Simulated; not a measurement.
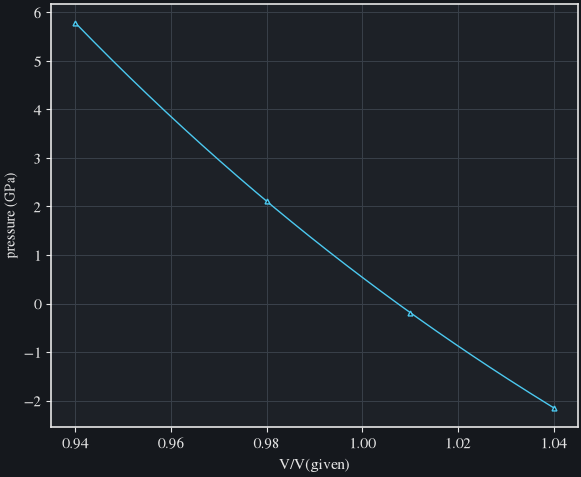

Plotted: pressure against V/V(given) for AlAs, space group F-43m (No. 216).

Cell as given: a = 4.003 Å, b = 4.003 Å, c = 4.003 Å, α = 60.00°, β = 60.00°, γ = 60.00°; 2 atoms.

How it was computed, with an electronic-structure code: periodic Kohn-Sham DFT of a crystal at fixed atoms, scaled to the stated factor times the given cell; pressure positive in compression. Level: PBEsol.

```json
{"setting": "method", "value": "frozen-core PAW"}
{"setting": "relativity", "value": "scalar"}
{"setting": "k mesh", "value": "10×10×10"}
{"setting": "occupations", "value": "Fermi–Dirac"}
{"setting": "smearing width", "value": "0.05 eV"}
{"setting": "wave cutoff", "value": "420 eV"}
{"setting": "PAW set", "value": "soft_2"}
```

V(given) is 22.67 Å³/atom.

Give the values behind the plot as a table.

```json
{"V/V(given)": "0.94", "pressure (GPa)": "5.787"}
{"V/V(given)": "0.98", "pressure (GPa)": "2.110"}
{"V/V(given)": "1.01", "pressure (GPa)": "-0.186"}
{"V/V(given)": "1.04", "pressure (GPa)": "-2.149"}
```

Keep in mind: PAW files made with PBE.

Timing: 4 timed runs behind this (inputs of 2 atoms) took 3.4 to 4.6 s of wall time each, on one thread of Arm Neoverse V1 or Arm Neoverse V2. Launch command: `dft run input.yaml --threads 1 --pin off --max-ram 3072MiB --backend cpu --events-out ev --progress --plain --runs-dir out`. The hosts were shared, and the program was a development build.
